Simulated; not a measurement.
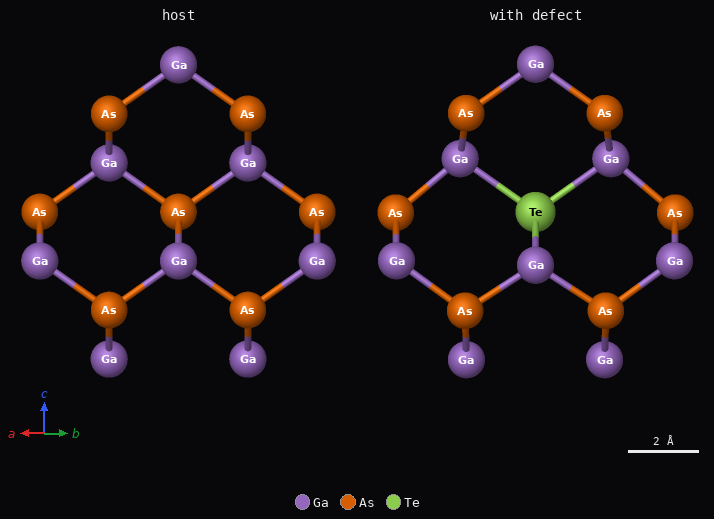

Left: perfect GaAs. Right: the same region with one point defect, after relaxing the atoms in a supercell of 54 sites. Style: ball-and-stick. Shown: the atoms within 5.4 Å of one point, in a slice 4.2 Å thick across the line of sight, along [110].

All numbers below come from DFT, PBE, plane-wave PAW, default files, scalar-relativistic, frozen cores. Set-up: plane-wave cutoff 420 eV; k-point mesh 3 × 3 × 3; occupations fermi dirac; smearing width 0.01 eV; no spin polarisation. A uniform background neutralises the charged cell. The axes drawn are those of the host's conventional cell.

What kind of defect was made?

An arsenic atom is replaced by tellurium.

The charge state of the cell is +1.

How does the lattice respond?

In the host the As atom has 4 Ga at 2.45 Å; the Te atom ends with 4 Ga at 2.66 Å. Of the host's atoms, a gallium atom moves furthest from its site, by 0.21 Å. Relaxing the atoms from the host's sites lowers the energy by 0.96 eV.

Limits of the set-up: the cell is charged, on a uniform background, and energies carry no finite-size correction.

Time and hardware: the run behind this (54 atoms in its input) took 2.2 min (wall time) on 4 threads of AMD EPYC 9R45 (Zen 5), with a peak memory of 5.6 GiB. Command: `dft run input.yaml --threads 4 --pin off --max-ram 8192MiB --backend cpu --events-out ev --progress --plain --runs-dir out`. The machine was shared, so the time is rough. The program was a development build.
